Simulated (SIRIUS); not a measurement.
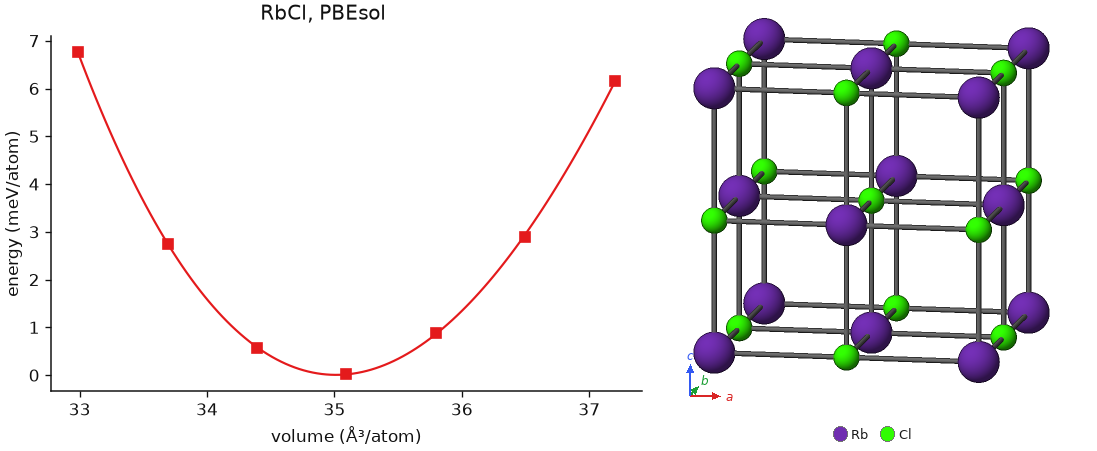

The figure shows the energy against volume for RbCl, space group Fm-3m (No. 225). The conventional cell is drawn beside the plot.

Starting cell:
```cif
data_structure
_symmetry_space_group_name_H-M 'P 1'
_symmetry_Int_Tables_number 1
_cell_length_a 4.6301
_cell_length_b 4.6301
_cell_length_c 4.6301
_cell_angle_alpha 60.000
_cell_angle_beta 60.000
_cell_angle_gamma 60.000
_cell_volume 70.19
loop_
_atom_site_label
_atom_site_type_symbol
_atom_site_fract_x
_atom_site_fract_y
_atom_site_fract_z
_atom_site_occupancy
Rb1 Rb 0.00000 0.00000 0.00000 1
Cl1 Cl 0.50000 0.50000 0.50000 1
```

Calculation (SIRIUS 7.12.0): all-electron LAPW DFT, no spin polarisation; energies at scaled volumes of the given cell, shape and fractions fixed, counted from the fit's minimum, third-order Birch-Murnaghan fit. Level: PBEsol.

- k mesh: 7×7×7
- occupations: Fermi–Dirac
- smearing width: 0.05 eV
- potentials: all electron FP LAPW
- program settings: basis apw+lo standard, gk cutoff 3.41 1/bohr, pw cutoff 20 1/bohr

This calculation gives: equilibrium volume 35.01 Å³/atom and bulk modulus 16.3 GPa.

Now Cl is replaced by Br on all its sites, which gives RbBr in the same structure. What happens?

The equilibrium volume rises from 35.01 to 40.08 Å³/atom (+14 %) and the bulk modulus falls from 16.3 to 13.9 GPa (−15 %).

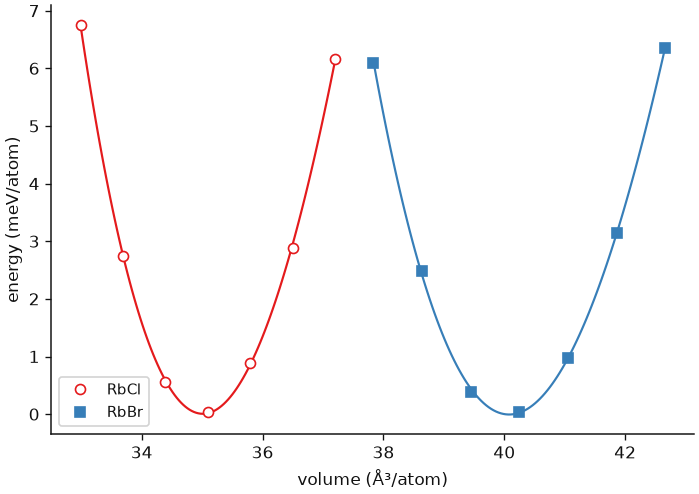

The two results together.

V0 and the bulk modulus come from third-order Birch–Murnaghan fits.

Timing: of two timed runs behind this (PBEsol equation of state; inputs of 2 atoms), the shorter took 6.5 min of wall time and the longer 6.7 min, on one thread of Arm Neoverse V1 or Arm Neoverse V2. The hosts were shared with other jobs.
